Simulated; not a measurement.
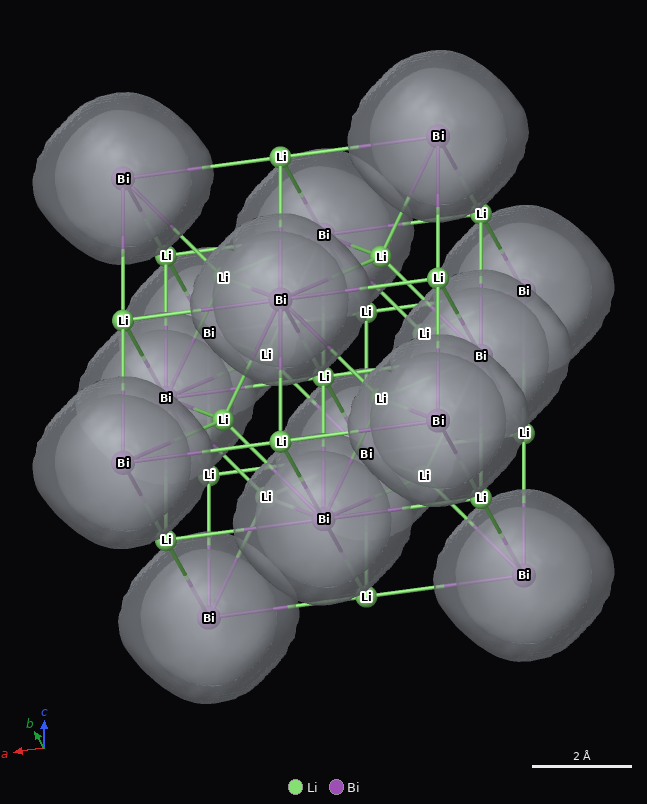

Figure. Li3Bi. Isosurface of the ELF at 0.55 (grey), seen at an oblique angle. Core shells and regions of very low density are left out. Sticks mark near contacts.

Space group Fm-3m; a cell that goes back to a database of computed crystals (as listed there, or changed since), not necessarily the ambient phase; started from the database structure prototype, which need not be the ambient phase.

The calculation used DFT, PBEsol, plane waves, PAW.

In a PAW calculation such maps are meaningful between the atoms, not at the nuclei.

Where are the electrons localised?

Answer. At this value the surface marks out four regions wrapped around Bi (the valence shell of each), counted in one cell of 16 atoms. Regions shared between cells count once. Along the contacts the grid gives the following. Li–Bi (2.88 Å): the ELF reaches about 0.60 near the midpoint. Li–Bi (3.33 Å): the ELF reaches about 0.60 near the midpoint.

Time and hardware: the PBEsol relaxation behind this (4 atoms in its input) took 3.4 s on 2 threads of Arm Neoverse V1, with a peak memory of 0.34 GiB. The host was shared, and the program was a development build.
